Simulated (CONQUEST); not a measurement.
**Energy of CuI along an even scaling of the cell**

System: CuI (F-43m, 4 atoms in the cell).
Method: Kohn-Sham DFT of a periodic cell, PBE, PseudoDojo NC PBE, no spin polarisation (CONQUEST 1.3).

The 7 runs differ only in the geometry, by an even scaling of the cell at fixed fractional positions. The structure derives from an entry of the Crystallography Open Database.

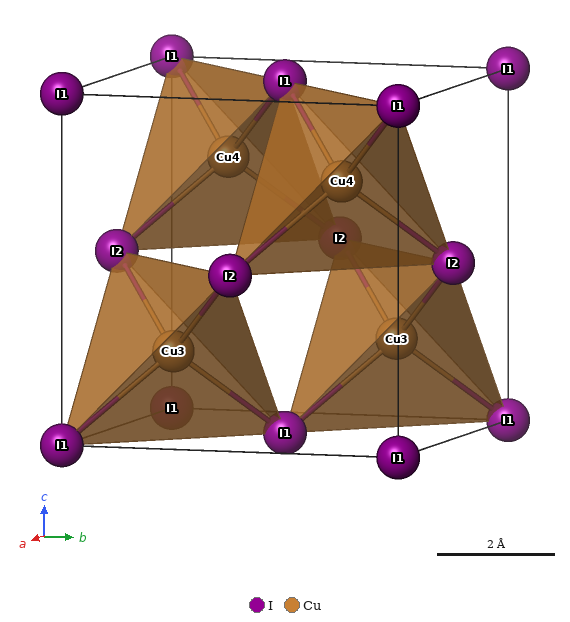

Figure 1. The structure of run 4 (polyhedral view of the cell 2 times as large as that of the calculation, set on its symmetry axes, seen slightly off an axis; polyhedra are completed across the faces of the cell; atoms are numbered from 1 in the order of the input).

### Input of run 4
```
IO.Title CuI
IO.Coordinates coords.dat
IO.FractionalAtomicCoords T
IO.Iprint 2
IO.Iprint_init 1
General.NumberOfSpecies 2
General.PseudopotentialType hamann
AtomMove.TypeOfRun static
AtomMove.FullStress T
Grid.PointsAlongX 48
Grid.PointsAlongY 48
Grid.PointsAlongZ 64
DM.SolutionMethod diagon
Diag.MPMesh T
Diag.GammaCentred T
Diag.MPMeshX 6
Diag.MPMeshY 6
Diag.MPMeshZ 5
Diag.kT 0.00183747
minE.SCTolerance 1e-6
SC.MaxIters 100
IO.AtomChargeOutput T
%block ChemicalSpeciesLabel
1 126.900 I
2 63.550 Cu
%endblock
```

Command:
```bash
Conquest
```

Lattice vectors (Å) and fractional positions of run 4:
```
   4.287188    0.000000    0.000000
   0.000000    4.287188    0.000000
   0.000000    0.000000    6.063000
I   0.000000  0.000000  0.000000
I   0.500000  0.500000  0.500000
Cu  0.000000  0.500000  0.250000
Cu  0.500000  0.000000  0.750000
```

Run 2 has the same physical settings and fractional positions; its lattice vectors (Å) are:
```
   4.229246    0.000000    0.000000
   0.000000    4.229246    0.000000
   0.000000    0.000000    5.981058
```

### Results, with one run withheld

```tsv
run	volume per atom (Å³)	free energy per atom, from the lowest run given (meV)	pressure (GPa)	gap on the mesh (eV)
1	26.188	35.00	4.55	1.67
2	26.745	?	?	?
3	27.302	11.40	2.41	1.53
4	27.859	4.60	1.52	1.47
5	28.417	0.99	0.66	1.41
6	28.974	0.00	−0.06	1.35
7	29.531	1.35	−0.68	1.29
```

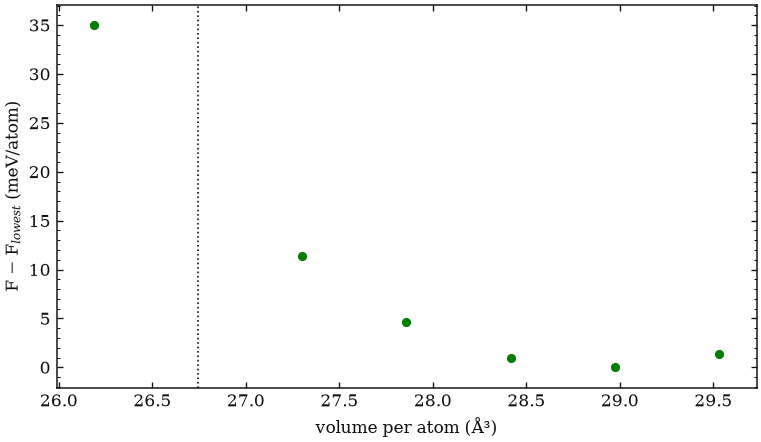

Figure 2. Free energy per atom of the runs given; the dotted line marks run 2.

Estimate the energy of run 2 from the others.

A cubic polynomial in V^(−2/3) (the Birch–Murnaghan form), fitted to the 6 runs given, misses them by at most 0.08 meV per atom. With x = V^(−2/3) − 0.10843 Å⁻², it reads F = 3.4117 + 3025.7 x + 6.6497e+05 x² + 1.3713e+06 x³ (meV per atom). At run 2 it gives 21.34 meV per atom, and the run itself gives 21.45. The slope of the fit gives a pressure −dF/dV of 3.38 GPa there, and the run prints 3.36 GPa. The fit has its minimum at 28.919 Å³ per atom, where V d²F/dV² gives 36.4 GPa: the bulk modulus at this level, since symmetry fixes the shape and the positions. The gap on the mesh goes, without turning, from 1.67 eV in run 1 to 1.29 eV in run 7; run 2 has 1.60 eV. These are gaps of this functional on this mesh, which can miss the band edges; they aren't the measured gap.

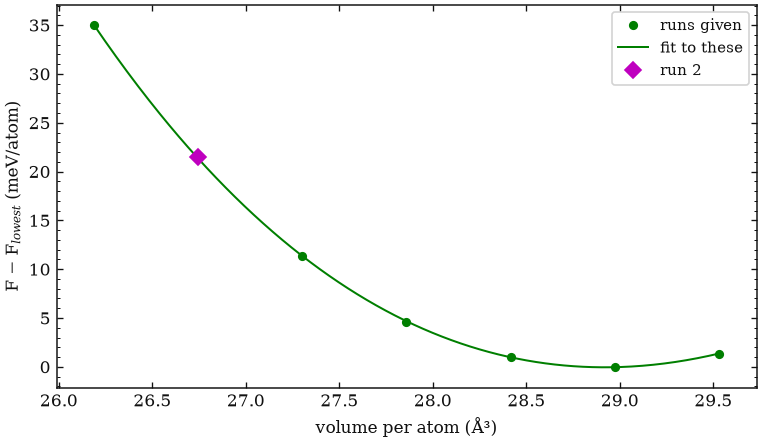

Figure 3. The fit and the withheld run.

### Some lines of the output (run 2)
```
[...]
      Using Fermi-Dirac smearing
          Free Energy (E-TS)               :      -405.097615462209603 Ha
          DFT Total Energy                 :      -405.012051534842954 Ha
          DFT Total Energy                 :      -405.049657845342836 Ha
          DFT Total Energy                 :      -405.073581362345294 Ha
          DFT Total Energy                 :      -405.073666196208080 Ha
          DFT Total Energy                 :      -405.073697809402404 Ha
          DFT Total Energy                 :      -405.073700983013168 Ha
          DFT Total Energy                 :      -405.073700978679938 Ha
          DFT Total Energy                 :      -405.073701000751157 Ha
      |* DFT total energy        =      -405.073701000751157 Ha
    force: Average pressure:      3.35674312 GPa
```

Notes: With a small basis of atomic orbitals these values can differ much from converged plane-wave results.

Timing: 7 timed runs behind this (PBE equation of state) needed 64 to 90 s of wall time each (median 82 s), on one thread of Intel Xeon Platinum 8375C (Ice Lake). The hosts were shared with other jobs.
